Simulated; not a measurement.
**Field-gradient calculation of TiS₂**

The run: field-gradient calculation of TiS₂ (P-3m1, 3 atoms in the cell). Method and program: DFT, PBEsol, PAW with the program's default frozen-core files, scalar-relativistic, no spin polarisation.

The structure derives from an entry of the Crystallography Open Database. It belongs to a series of runs on one base structure; here: zz strain of -2 %, PAW files. Figures and captions count atoms from 1; the log counts them from 0 in places.

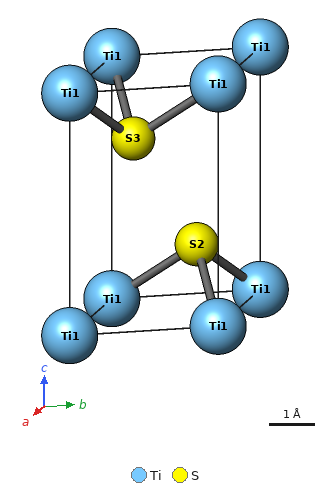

Figure 1. The input geometry (ball-and-stick view of the cell of the calculation, seen slightly off an axis; atoms are numbered from 1 in the order of the input). Near neighbours in the crystal (not all of them lie inside the picture): Ti has 6 S at 2.41 Å; S has 3 Ti at 2.41 Å.

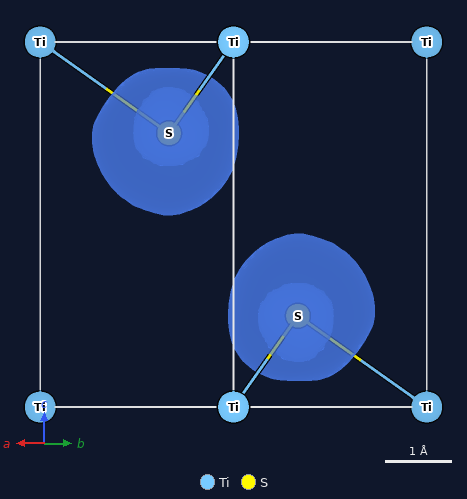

Figure 2. Isosurface of the electron localisation function at 0.75 (blue), seen along [110]. Only the valence region is drawn (cores and ρ < 0.01 e/Å³ removed). Sticks mark near contacts. The outline is the cell set on symmetry axes. Along the contacts the grid gives the following. Ti–S (2.41 Å): the ELF is about 0.50 at the midpoint. In a PAW calculation such maps are meaningful between the atoms, not at the nuclei.

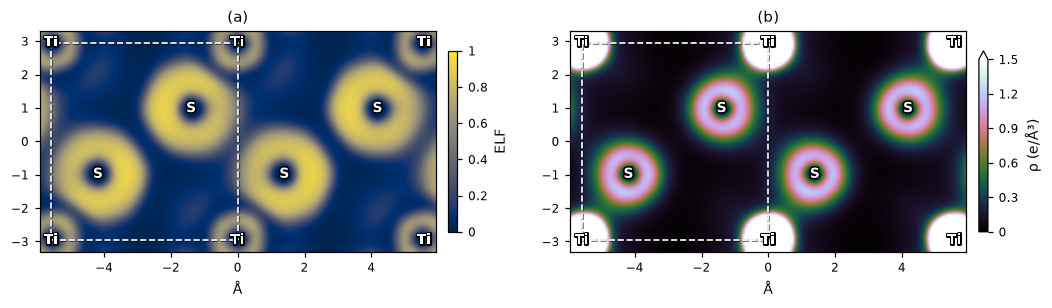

Figure 3. (a) ELF; (b) valence pseudo-density on the (110) plane of the conventional cell. Atoms in the plane: Ti and S. Ti–S (2.41 Å): the density is about 0.48 e/Å³ at the midpoint; the ELF is about 0.50 at the midpoint. Away from the nuclei the density in this plane falls to 0.02 e/Å³ at its lowest. The strong features right at Ti lie inside the PAW spheres (semicore, d or f shells) and say nothing about bonding.

The input that produced these results follows, with the program's output.

Input file
```yaml
crystal:
  lattice:
    - [3.4120005726, 0.0, 0.0]
    - [-1.7060002863, 2.9548791736, 0.0]
    - [0.0, 0.0, 5.5811]
  atoms:
    - { symbol: Ti, position: [0.0, 0.0, 0.0] }
    - { symbol: S, position: [0.3333333333, 0.6666666667, 0.25] }
    - { symbol: S, position: [0.6666666667, 0.3333333333, 0.75] }
kpoints:
  mp_grid: { grid: [14, 14, 7] }
scf:
  occupations: { method: fermi_dirac, width: 0.05 }
hamiltonian:
  xc: pbesol
  pseudopotentials: { kind: paw }
output:
  forces: true
  stress: true
  eigenvalues: true
  efg: { contact_densities: true }
  write_density: true
  write_potential: true
  elf: true
  volumetric_format: npy
```

Command:
```bash
dft run input.yaml --threads 1 --pin off --max-ram 6144MiB --backend cpu --events-out ev --progress --plain --runs-dir out
```

The program's output
```
Engine: dft, x86_64-unknown-linux-gnu
Pseudopotentials: kind: paw
Pseudopotential: Ti, paw, valence charge 12, recommended cutoff 420 eV (normal), Ti.paw
Pseudopotential: S, paw, valence charge 6, recommended cutoff 420 eV (normal), S.paw
Functional definition: PBEsol
  exchange = pbesol_x
  correlation = pbesol_c
Crystal: 3 atoms, lattice volume = 56.269 Å³
Basis set: ecut = 420 eV, 1099 PW (Γ), exchange–correlation on 48×48×80 points (8 copies of the dense FFT grid, shifted against one another)
Bands: 16, of which v1, the nominal top of the filled ones, is band 12 counted from 1 (11 counted from 0)
Symmetry: 12 space group operations
Space group: P-3m1 (ITA 164), of the structure as read, at distance tolerance 3.8e-5 Å
k-points: 144 of 1372
Non-local potential: Ti, projectors of the file, l = 0: 3, l = 1: 2, l = 2: 3, l = 3: 1
Non-local potential: S, projectors of the file, l = 0: 2, l = 1: 2, l = 2: 2
PAW form: soft (Blöchl's): semilocal exchange-correlation on the pseudo side does not see the compensation charge
PAW frozen core: Ti, regenerated for the run's functional, and the local potential with it (the file was generated under x = pbe(κ = 0.804, μ = 0.2195149727645171), c = pbe(β = 0.06672455060314922))
PAW frozen core: S, regenerated for the run's functional, and the local potential with it (the file was generated under x = pbe(κ = 0.804, μ = 0.2195149727645171), c = pbe(β = 0.06672455060314922))
PAW one-centre angular grid: Ti, 590 points (default); XC on 64 Gauss nodes
PAW one-centre angular grid: S, 110 points (default); XC on 64 Gauss nodes
Initial density: superposition of atomic densities (neutral atoms: chi_scale 0, normalization atom), corrected by the library's trained network
Initial wavefunctions: pseudopotential atomic-orbital guess
Functional: x = pbesol(κ = 0.804, μ = 0.12345679012345678), c = pbesol(β = 0.046)
SCF iter   1: F=—  HF=-4247.734597 eV  |F-HF|=—  |Δ(HF+E_count)|=         —  Δρ=4.66e-3  dr2=1.31e-2  ethr=1.77e-3  ⟨swp⟩=5.0  Hψ=12512  notcnv=0
preconditioner: auto → Kerker (q_TF=auto, 2.367 Å⁻¹)  [metal: Δε(μ)=0.056 eV  Ē_g=7.063 eV  σ=0.050 eV  W_gap=0.27  n_scr=10 (ndim 8)  ℏωp=19.8 eV  f_vac=0.008  D(μ)=0.44/eV (n_scr^D=2)]
SCF iter   2: F=—  HF=-4247.731611 eV  |F-HF|=—  |Δ(HF+E_count)|=   2.99e-3  Δρ=2.54e-3  dr2=4.53e-3  ethr=5.46e-5  ⟨swp⟩=2.0  Hψ=3975  notcnv=0
SCF iter   3: F=—  HF=-4247.730730 eV  |F-HF|=—  |Δ(HF+E_count)|=   8.81e-4  Δρ=4.91e-4  dr2=1.91e-4  ethr=1.89e-5  ⟨swp⟩=2.0  Hψ=3352  notcnv=0
SCF iter   4: F=—  HF=-4247.730760 eV  |F-HF|=—  |Δ(HF+E_count)|=   3.01e-5  Δρ=1.56e-4  dr2=2.62e-5  ethr=7.96e-7  ⟨swp⟩=2.4  Hψ=3468  notcnv=0
SCF iter   5: F=—  HF=-4247.730758 eV  |F-HF|=—  |Δ(HF+E_count)|=   1.29e-6  Δρ=4.27e-5  dr2=3.64e-6  ethr=1.09e-7  ⟨swp⟩=2.0  Hψ=3176  notcnv=0
SCF iter   6: F=—  HF=-4247.730759 eV  |F-HF|=—  |Δ(HF+E_count)|=   3.39e-7  Δρ=1.31e-5  dr2=2.57e-7  ethr=1.52e-8  ⟨swp⟩=2.2  Hψ=3045  notcnv=0
SCF iter   7: F=-4247.730759 eV  HF=-4247.730759 eV  |F-HF|=7.54e-10  |Δ(HF+E_count)|=   1.01e-8  Δρ=3.65e-6  dr2=1.11e-8  ethr=4.17e-10  ⟨swp⟩=8.3  Hψ=13607  notcnv=0
SCF 1 converged in 7 iterations: F = -4247.730759 eV  dr2 = 1.11e-8
  greatest PAW one-centre occupation: 0.999 electrons in one spin orbital (limit 2), on the Ti atom at site 0 (counted from 0), in its partial waves of l = 0
SCF converged after 7 iterations
Free energy (F): -4247.730759 eV
Harris-Foulkes:  -4247.730759 eV  (|F-HF|=7.54e-10)
Internal energy: -4247.727039 eV  (E = F + TS)
E sigma→0 (E₀):  -4247.728899 eV
Entropy (-TS):   -0.003720 eV (-1.240 meV/atom)
Fermi energy:    8.009498 eV
--- Per-component energies (eV) ---
  E_band       = -209.455619
  E_kinetic    = 485.000759
  E_local      = -1540.496806  (includes V_loc(G=0)·N_el)
  E_nonlocal   = 64.360617
  E_hartree    = 628.582484
  E_xc         = -289.667720
  E_vxc        = -297.195155  (∫ρ·V_xc dr)
  E_paw        = -2189.491536  (= ΣΔE_a)
  E_vpaw       = -178.288169  (= ΣTr[D̂ρ^β])
  E_aug_tail   = 0.000128  (compensation charges beyond the density's cutoff)
  E_ewald      = -1406.278248
  E_core_change = 0.263283  (= ΣΔE_core)
  E_smearing   = -0.003720  (= −TS)
  E_closure    = 0.000000  (closes the sum)
  Σ components = -4247.730759   (vs F -4247.730759, Δ=0.00e0)
--- Forces (eV/Å), atoms counted from 1 ---
  atom   1  Ti     0.00000000     0.00000000     0.00000000
  atom   2  S      0.00000000     0.00000000     0.03883650
  atom   3  S      0.00000000    -0.00000000    -0.03883650
  max |Σ_I F_I| component: 9.25e-18 eV/Å
--- Stress (GPa, compression-positive) ---
       -2.697658      -0.000000       0.000000
        0.000000      -2.697658      -0.000000
        0.000000      -0.000000       0.321124
  P = ⅓ Tr σ = -1.6914 GPa (-16.914 kbar)
--- PAW observables at the nuclei: V_zz in 10²¹ V/m², potentials from the cell's mean, atoms counted from 1 ---
  atom   1  Ti V_zz =    -1.978215   η = 0.0000   by run symmetry: allowed
            electrostatic potential = -2525.204606 V   contact ρ = 56639.973452 e/Å³
  atom   2  S  V_zz =    -0.820267   η = 0.0000   by run symmetry: allowed
            electrostatic potential = -1633.931000 V   contact ρ = 19702.696786 e/Å³
  atom   3  S  V_zz =    -0.820267   η = 0.0000   by run symmetry: allowed
            electrostatic potential = -1633.931000 V   contact ρ = 19702.696786 e/Å³
--- Band table (eV; the first three rows and the last of 144) ---
  k-point 0: bands = ["-49.3491", "-25.6945", "-25.6473", "-25.6473", "-5.8669", "-4.0174", "2.5112", "5.0857", "5.0857", "8.0561", "8.0561", "8.1110", "8.4492", "8.4492", "8.9506", "11.5388"]
  k-point 1: bands = ["-49.3491", "-25.6945", "-25.6473", "-25.6473", "-5.8115", "-4.1247", "2.7253", "5.0951", "5.0951", "7.5754", "8.0160", "8.0160", "8.4456", "8.4456", "9.2071", "11.6047"]
  k-point 2: bands = ["-49.3491", "-25.6946", "-25.6473", "-25.6473", "-5.6597", "-4.3868", "3.2995", "5.1165", "5.1165", "6.6222", "7.9298", "7.9298", "8.4360", "8.4360", "9.4516", "11.7540"]
  k-point 143: bands = ["-49.3352", "-25.7506", "-25.7296", "-25.6645", "-3.9451", "-3.8793", "3.3498", "3.4895", "4.2115", "4.9557", "5.7668", "5.8943", "9.0443", "9.4781", "9.5368", "11.5048"]
```

File v_z.tsv
```
# z_ang	v_es[eV]	v_tot[eV]
# format = dft-planar-average/11
# xc	pbesol
# density_cutoff_ev	1680
# datasets	Ti=:simpson_from_first_knot:soft:shift=-797321	S=:simpson_from_first_knot:soft:shift=-322627
# lattice	3.412000573	0.000000000	0.000000000
# lattice	-1.706000286	2.954879174	0.000000000
# lattice	0.000000000	0.000000000	5.581100000
# sites	3
# site	22	0.000000000	0.000000000	0.000000000
# site	16	0.000000000	1.969919449	1.395275000
# site	16	1.706000286	0.984959725	4.185825000
0.000000	-1.270550e0	-1.322308e1
0.139527	-1.054833e0	-1.301084e1
0.279055	-4.596475e-1	-1.240286e1
0.418583	3.886689e-1	-1.149759e1
0.558110	1.209701e0	-1.056576e1
0.697638	1.611951e0	-1.002888e1
0.837165	1.554687e0	-9.998696e0
0.976692	1.306469e0	-1.031552e1
1.116220	1.153654e0	-1.069048e1
1.255748	1.271448e0	-1.073868e1
1.395275	1.607000e0	-1.033568e1
1.534803	2.147979e0	-9.452871e0
1.674330	3.016000e0	-8.005705e0
1.813858	4.428926e0	-5.887585e0
1.953385	6.453848e0	-3.143847e0
2.092913	8.691202e0	-1.755362e-1
2.232440	1.051557e1	2.389700e0
2.371968	1.166748e1	4.234028e0
2.511495	1.233597e1	5.476506e0
2.651022	1.269662e1	6.201635e0
2.790550	1.280810e1	6.432315e0
2.930078	1.269662e1	6.201635e0
3.069605	1.233597e1	5.476506e0
3.209132	1.166748e1	4.234028e0
3.348660	1.051557e1	2.389700e0
3.488187	8.691202e0	-1.755362e-1
3.627715	6.453848e0	-3.143847e0
3.767243	4.428926e0	-5.887585e0
3.906770	3.016000e0	-8.005705e0
4.046297	2.147979e0	-9.452871e0
4.185825	1.607000e0	-1.033568e1
4.325353	1.271448e0	-1.073868e1
4.464880	1.153654e0	-1.069048e1
4.604407	1.306469e0	-1.031552e1
4.743935	1.554687e0	-9.998696e0
4.883463	1.611951e0	-1.002888e1
5.022990	1.209701e0	-1.056576e1
5.162518	3.886689e-1	-1.149759e1
5.302045	-4.596475e-1	-1.240286e1
5.441573	-1.054833e0	-1.301084e1
```

Summary

- outcome: converged
- space group (tolerance 0.01 Å): P-3m1 (164)
- electrons treated: 24
- free energy: −4247.7308 eV
- Fermi energy: 8.009 eV
- pressure: −1.69 GPa
- field gradient V_zz (10²¹ V/m²): Ti −1.98, S −0.82, S −0.82
- largest force (length of the vector): 0.039 eV/Å
- hardware: 1 thread of Intel Xeon (Granite Rapids), 64 GiB of memory available, shared host
- wall time: 5.4 s
- peak memory: 0.49 GiB
